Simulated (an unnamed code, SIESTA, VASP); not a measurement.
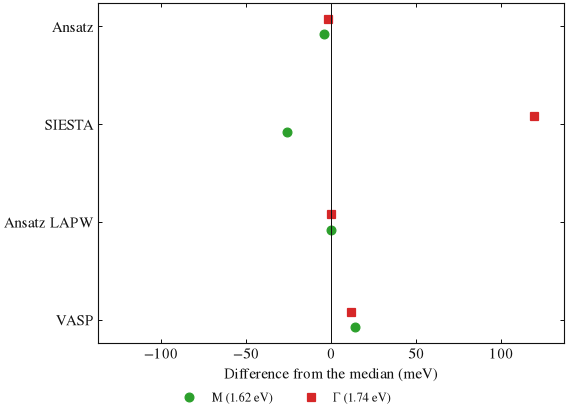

Lowest conduction level at each named k point, counted from the valence-band top at Γ, for MoS2, space group P1 (No. 1), 6 atoms in the cell, atoms moved at random, drawn with an rms of 0.05 Å; a = 3.17 Å, b = 3.17 Å, c = 12.32 Å, α = 90.00°, β = 90.00°, γ = 120.00°. Four runs by three programs used PBEsol (no spin polarisation, no spin-orbit coupling) on the same cell and 10×10×3 k mesh. The plot shows each result less the median of the plane-wave and all-electron runs, which the legend gives. In reduced coordinates of the cell that was run, M is (0.5, 0, 0). The cell is at −4 GPa in the unnamed code. The smallest gap over all k points computed is less than these values: 0.86 eV in the unnamed code, from the valence top at Γ to the conduction bottom at (0.2, 0.2, 0) in reduced coordinates.

**What spread should one expect between these programs?**

The plane-wave and all-electron programs (unnamed code, unnamed-code LAPW and VASP) agree within 19 meV at these points. SIESTA departs by up to +119 meV (at Γ).

| program | kind | valence electrons | M (eV) | Γ (eV) |
| --- | --- | --- | --- | --- |
| VASP | plane waves | 52 | 1.633 | 1.756 |
| unnamed-code LAPW | all-electron | – | 1.619 | 1.744 |
| SIESTA | local basis | 52 | 1.593 | 1.863 |
| unnamed code | plane waves | 52 | 1.615 | 1.742 |

Settings. VASP PAW PBE potentials, release 64 (Mo_sv, S), 520 eV cutoff, Fermi-Dirac smearing of 0.05 eV (VASP). all-electron LAPW, Fermi-Dirac smearing of 0.05 eV (unnamed code). PseudoDojo 0.4 standard (PBEsol files), Fermi-Dirac smearing of 0.05 eV (SIESTA 5.4.2). Unnamed-code PAW, 420 eV cutoff, Fermi-Dirac smearing of 0.05 eV (unnamed code).

Spin-orbit coupling is left out, which matters for Mo. LDA, GGA and most meta-GGA functionals understate gaps. The unnamed code and VASP: the PAW data sets were made with another functional. SIESTA: the basis of atomic orbitals isn't converged, which shifts gaps and empty levels.

Wall times with 6 atoms in the input: PBEsol single point in the unnamed code (2 runs), 43 s to 2.6 min each on 1 to 4 threads. Each time covers all that its run computed. The hosts were shared, so the times are rough. The unnamed code was a development build.
